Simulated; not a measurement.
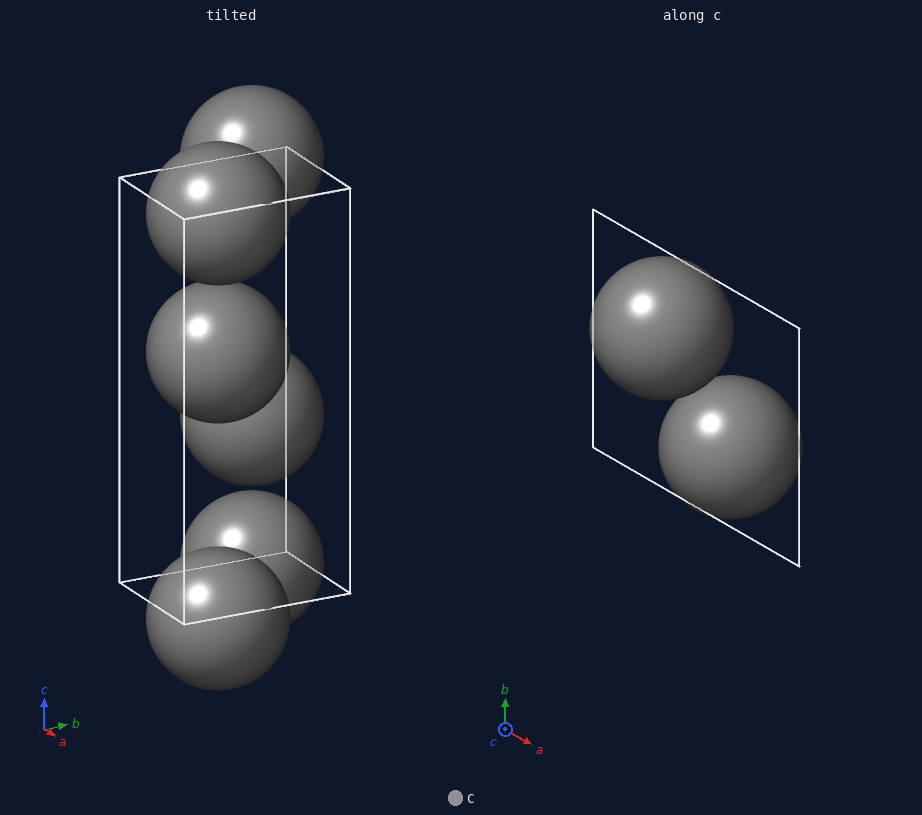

Structure drawing (space-filling), viewed slightly off an axis and along the c axis. The wireframe shows the conventional unit cell.

Unit-cell dimensions: a = 2.506 Å, b = 2.506 Å, c = 4.339 Å, α = 90.00°, β = 90.00°, γ = 120.00°.

How many atoms does the cell contain?

4 (carbon), counting shared atoms by their share.

Space group?

P3m1 (No. 156), with C on 1b, C on 1c, C on 1b and C on 1c.

It derives from an entry, possibly a prediction, of the Crystallography Open Database. The cell was then strained or its atoms displaced on purpose. A calculation with the program used it as input.

At this level of theory the cell isn't at rest (force components up to 13.1 eV/Å), so its distances can differ from those at equilibrium, the more so the softer the solid.

The PBE single point behind this (4 atoms in its input) took 4.2 s of wall time on one thread (processor not recorded). The program was a development build.
